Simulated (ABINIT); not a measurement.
**Run report: ZnAu, optical-spectrum calculation (part 1 of 2)**

System: ZnAu (Pm-3m, 2 atoms in the cell).
Method: Kohn-Sham DFT of a periodic cell, PBE, PseudoDojo NC SR PBE v0.4.1 standard, no spin polarisation (ABINIT 10.8.3).

The structure derives from an entry of the Crystallography Open Database.

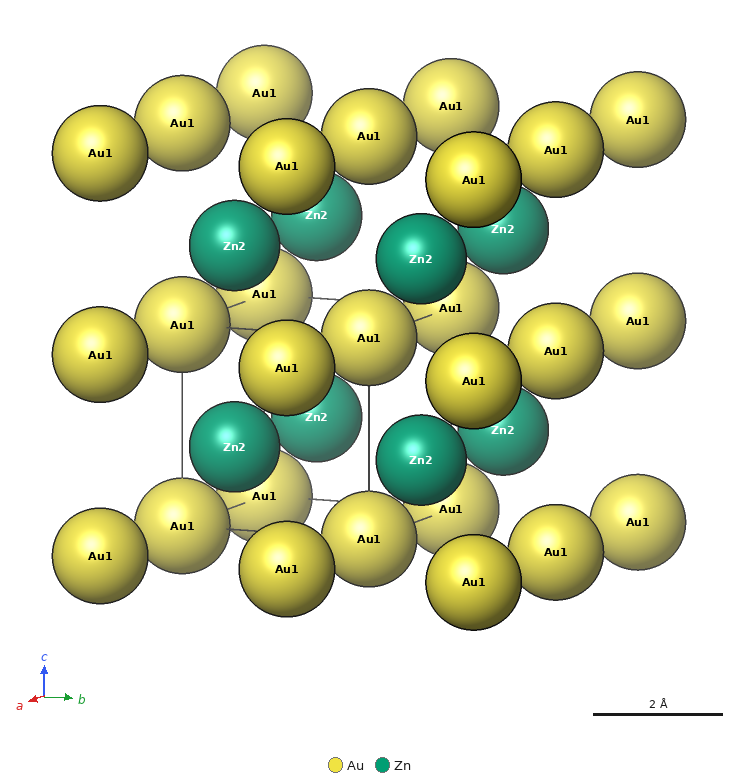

The input geometry (spheres-only view of the cell of the calculation, repeated 2 × 2 × 2, seen slightly off an axis; atoms are numbered from 1 in the order of the input).

Results in brief

```json
{"quantity": "outcome", "value": "converged"}
{"quantity": "space group (tolerance 0.01 Å)", "value": "Pm-3m (221)"}
{"quantity": "electrons treated", "value": "39"}
{"quantity": "free energy", "value": "−9721.4722 eV"}
{"quantity": "Fermi energy of the self-consistent step", "value": "10.747 eV"}
{"quantity": "pressure", "value": "−0.16 GPa"}
{"quantity": "largest force (length of the vector)", "value": "under 0.001 eV/Å"}
{"quantity": "hardware", "value": "4 threads of Intel Xeon @ 2.50GHz (Skylake/Cascade Lake), 189 GiB of memory available, shared host"}
{"quantity": "wall time", "value": "4.3 min (CPU time 17 min)"}
{"quantity": "peak memory", "value": "3.7 GiB"}
```

Notes

Further notes kept with the run: Slow version without MPI-IO support. Processors send data to master. Points of doubt noted for this run: no intraband term. Spin–orbit coupling is left out, which matters for Au.

Input
```
# Datasets
ndtset 3

# Pseudopotentials
pp_dirpath "./"
pseudos "Au.upf, Zn.upf"

# Structure
acell 3*1.0
rprim
     6.0225861098     0.0000000000     0.0000000000
     0.0000000000     6.0225861098     0.0000000000
     0.0000000000     0.0000000000     6.0225861098
ntypat 2
znucl 79 30
natom 2
typat 1 2
chkprim 0
chksymtnons 0
tolsym 1.0e-6
xred
            0.0            0.0            0.0
            1/2            1/2            1/2

# Plane-wave basis
ecut 42.0
ecutsm 0.5

# k points
ngkpt 12 12 12
nshiftk 1
shiftk 0.5 0.5 0.5
istwfk *1

# Exchange and correlation
ixc 11

# Bands and occupations
occopt 7
tsmear 0.1 eV

# SCF cycle
nstep 80

# Output
iomode 3
prteig 0
prtebands 0

# Dataset 1: ground state
nband1 24
tolvrs1 1.0e-12
prtden1 1
prtwf1 0
kptopt1 1

# Dataset 2: empty bands at fixed density
iscf2 -3
getden2 1
nband2 30
nbdbuf2 4
tolwfr2 1.0e-12
nstep2 120
prtden2 0
kptopt2 1

# Dataset 3: wave functions and velocity matrix elements in the full zone
optdriver3 8
wfk_task3 "wfk_optics_fullbz"
getwfk3 2
nband3 26
kptopt3 1
prtevk3 1
inclvkb3 2
```

File optic.abi
```
&FILES
 ddkfile_1 = 'runo_DS3_1_EVK.nc',
 ddkfile_2 = 'runo_DS3_2_EVK.nc',
 ddkfile_3 = 'runo_DS3_3_EVK.nc',
 wfkfile = 'runo_DS3_WFK.nc'
/
&PARAMETERS
 broadening = 0.003675,
 domega = 0.002,
 maxomega = 0.8,
 scissor = 0.000000,
 tolerance = 0.002
/
&COMPUTATIONS
 num_lin_comp = 1,
 lin_comp = 11,
 num_nonlin_comp = 0
/
```

Command:
```bash
mpirun --bind-to none -np 4 abinit run.abi > log 2>&1
optic optic.abi > optic.log 2>&1
```

Output
```
.Version 10.8.3 of ABINIT
 DATASET    1 : space group Pm -3 m (#221); Bravais cP (primitive cubic)
================================================================================
 Values of the parameters that define the memory need for DATASET  1.
     intxc =       0    ionmov =       0      iscf =       7    lmnmax =       7
     lnmax =       7     mgfft =      36  mpssoang =       4    mqgrid =    3001
     natom =       2  nloc_mem =       1    nspden =       1   nspinor =       1
    nsppol =       1      nsym =      48    n1xccc =    2501    ntypat =       2
    occopt =       7   xclevel =       2
       mpw =        2870          nfft =       46656          nkpt =          56
================================================================================
================================================================================

 DATASET    2 : space group Pm -3 m (#221); Bravais cP (primitive cubic)
================================================================================
 Values of the parameters that define the memory need for DATASET  2.
     intxc =       0    ionmov =       0      iscf =      -3    lmnmax =       7
     lnmax =       7     mgfft =      36  mpssoang =       4    mqgrid =    3001
     natom =       2  nloc_mem =       1    nspden =       1   nspinor =       1
    nsppol =       1      nsym =      48    n1xccc =    2501    ntypat =       2
    occopt =       7   xclevel =       2
       mpw =        2870          nfft =       46656          nkpt =          56
================================================================================
================================================================================

 DATASET    3 : space group Pm -3 m (#221); Bravais cP (primitive cubic)
================================================================================
 Values of the parameters that define the memory need for DATASET  3.
     intxc =       0    ionmov =       0      iscf =       7    lmnmax =       7
     lnmax =       7     mgfft =      36  mpssoang =       4    mqgrid =    3001
     natom =       2  nloc_mem =       1    nspden =       1   nspinor =       1
    nsppol =       1      nsym =      48    n1xccc =    2501    ntypat =       2
    occopt =       7   xclevel =       2
       mpw =        2870          nfft =       46656          nkpt =          56
================================================================================
================================================================================

--------------------------------------------------------------------------------
------------- Echo of variables that govern the present computation ------------
--------------------------------------------------------------------------------
 -outvars: echo values of preprocessed input variables --------
            acell      1.0000000000E+00  1.0000000000E+00  1.0000000000E+00 Bohr
              amu      1.96966540E+02  6.53900000E+01
          chkprim           0
      chksymtnons           0
             ecut      4.20000000E+01 Hartree
           ecutsm      5.00000000E-01 Hartree
           getden1          0
           getden2          1
           getden3          0
           getwfk1          0
           getwfk2          0
           getwfk3          2
             iscf1          7
             iscf2         -3
             iscf3          7
              ixc          11
           jdtset        1    2    3
                       outvar_i_n : Printing only first  50 k-points.
         kptrlatt       12    0    0      0   12    0      0    0   12
          kptrlen      7.22710333E+01
            natom           2
            nband1         24
            nband2         30
            nband3         26
           nbdbuf1          0
           nbdbuf2          4
           nbdbuf3          0
           ndtset           3
            ngfft          36      36      36
             nkpt          56
            nstep1         80
            nstep2        120
            nstep3         80
             nsym          48
           ntypat           2
                       prtocc : prtvol=0, do not print more k-points.
                       prtocc : prtvol=0, do not print more k-points.
                       prtocc : prtvol=0, do not print more k-points.
           occopt           7
        optdriver1          0
        optdriver2          0
        optdriver3          8
           prtden1          1
           prtden2          0
           prtden3          1
        prtebands           0
           prteig           0
           prtevk1          0
           prtevk2          0
           prtevk3          1
            prtwf1          0
            prtwf2          1
            prtwf3          1
            rprim      6.0225861098E+00  0.0000000000E+00  0.0000000000E+00
                       0.0000000000E+00  6.0225861098E+00  0.0000000000E+00
                       0.0000000000E+00  0.0000000000E+00  6.0225861098E+00
           shiftk      5.00000000E-01  5.00000000E-01  5.00000000E-01
          spgroup         221
           tolsym      1.00000000E-06
           tolvrs1     1.00000000E-12
           tolvrs2     0.00000000E+00
           tolvrs3     0.00000000E+00
           tolwfr1     0.00000000E+00
           tolwfr2     1.00000000E-12
           tolwfr3     0.00000000E+00
           tsmear      3.67493222E-03 Hartree
            typat      1  2
         wfk_task1          0
         wfk_task2          0
         wfk_task3          7
                       outvars : Printing only first  50 k-points.
           xangst      0.0000000000E+00  0.0000000000E+00  0.0000000000E+00
                       1.5935076589E+00  1.5935076589E+00  1.5935076589E+00
            xcart      0.0000000000E+00  0.0000000000E+00  0.0000000000E+00
                       3.0112930549E+00  3.0112930549E+00  3.0112930549E+00
             xred      0.0000000000E+00  0.0000000000E+00  0.0000000000E+00
                       5.0000000000E-01  5.0000000000E-01  5.0000000000E-01
            znucl       79.00000   30.00000

================================================================================

 chkinp: Checking input parameters for consistency, jdtset=   1.

 chkinp: Checking input parameters for consistency, jdtset=   2.

 chkinp: Checking input parameters for consistency, jdtset=   3.

================================================================================
== DATASET  1 ==================================================================

--- !DatasetInfo
iteration_state: {dtset: 1, }
dimensions: {natom: 2, nkpt: 56, mband: 24, nsppol: 1, nspinor: 1, nspden: 1, mpw: 2870, }
cutoff_energies: {ecut:  42.0, pawecutdg:  -1.0, }
electrons: {nelect:   3.90000000E+01, charge:   0.00000000E+00, occopt:   7.00000000E+00, tsmear:   3.67493222E-03, }
meta: {optdriver: 0, ionmov: 0, optcell: 0, iscf: 7, paral_kgb: 0, }
...

 Exchange-correlation functional for the present dataset will be:
  GGA: Perdew-Burke-Ernzerhof functional - ixc=11
  J.P.Perdew, K.Burke, M.Ernzerhof, PRL 77, 3865 (1996)

 Real(R)+Recip(G) space primitive vectors, cartesian coordinates (Bohr,Bohr^-1):
 R(1)=  6.0225861  0.0000000  0.0000000  G(1)=  0.1660416  0.0000000  0.0000000
 R(2)=  0.0000000  6.0225861  0.0000000  G(2)=  0.0000000  0.1660416  0.0000000
 R(3)=  0.0000000  0.0000000  6.0225861  G(3)=  0.0000000  0.0000000  0.1660416
 Unit cell volume ucvol=  2.1844849E+02 bohr^3
 Angles (23,13,12)=  9.00000000E+01  9.00000000E+01  9.00000000E+01 degrees

 getcut: wavevector=  0.0000  0.0000  0.0000  ngfft=  36  36  36
         ecut(hartree)=     42.000   => boxcut(ratio)=   2.04894

--- Pseudopotential description ------------------------------------------------
- pspini: atom type   1  psp file is ./Au.upf
  79.00000  19.00000  171031                  znucl, zion, pspdat
12 -101130 3 -1 1356                          pspcod,pspxc,lmax,lloc,mmax
     nproj     2     2     2     1

- pspini: atom type   2  psp file is ./Zn.upf
  30.00000  20.00000  171031                  znucl, zion, pspdat
12 -101130 2 -1 1326                          pspcod,pspxc,lmax,lloc,mmax
     nproj     2     2     2     0

   2.29771502E+03                                ecore*ucvol(ha*bohr**3)
--------------------------------------------------------------------------------

================================================================================

--- !BeginCycle
iteration_state: {dtset: 1, }
solver: {iscf: 7, nstep: 80, nline: 4, wfoptalg: 0, }
tolerances: {tolvrs: 1.00E-12, }
...

     iter   Etot(hartree)      deltaE(h)  residm     vres2
 ETOT  1  -356.75732320436    -3.568E+02 4.911E-01 8.119E+01
 ETOT  2  -357.23500796303    -4.777E-01 3.522E-02 6.885E+01
 ETOT  3  -357.25728417793    -2.228E-02 1.071E-02 1.526E+00
 ETOT  4  -357.25745434000    -1.702E-04 1.325E-03 2.662E-01
 ETOT  5  -357.25751469392    -6.035E-05 9.910E-04 6.317E-03
 ETOT  6  -357.25751471410    -2.018E-08 2.894E-04 5.021E-03
 ETOT  7  -357.25751559117    -8.771E-07 3.125E-04 3.614E-05
 ETOT  8  -357.25751559667    -5.500E-09 6.468E-05 4.262E-07
 ETOT  9  -357.25751559674    -7.424E-11 1.641E-04 2.854E-10
 ETOT 10  -357.25751559675    -5.798E-12 2.244E-05 1.371E-12
 ETOT 11  -357.25751559674     7.788E-12 7.482E-05 2.549E-14

 At SCF step   11       vres2   =  2.55E-14 < tolvrs=  1.00E-12 =>converged.

 Cartesian components of stress tensor (hartree/bohr^3)
  sigma(1 1)=  5.35557042E-06  sigma(3 2)=  0.00000000E+00
  sigma(2 2)=  5.35557042E-06  sigma(3 1)=  0.00000000E+00
  sigma(3 3)=  5.35557042E-06  sigma(2 1)=  0.00000000E+00
```
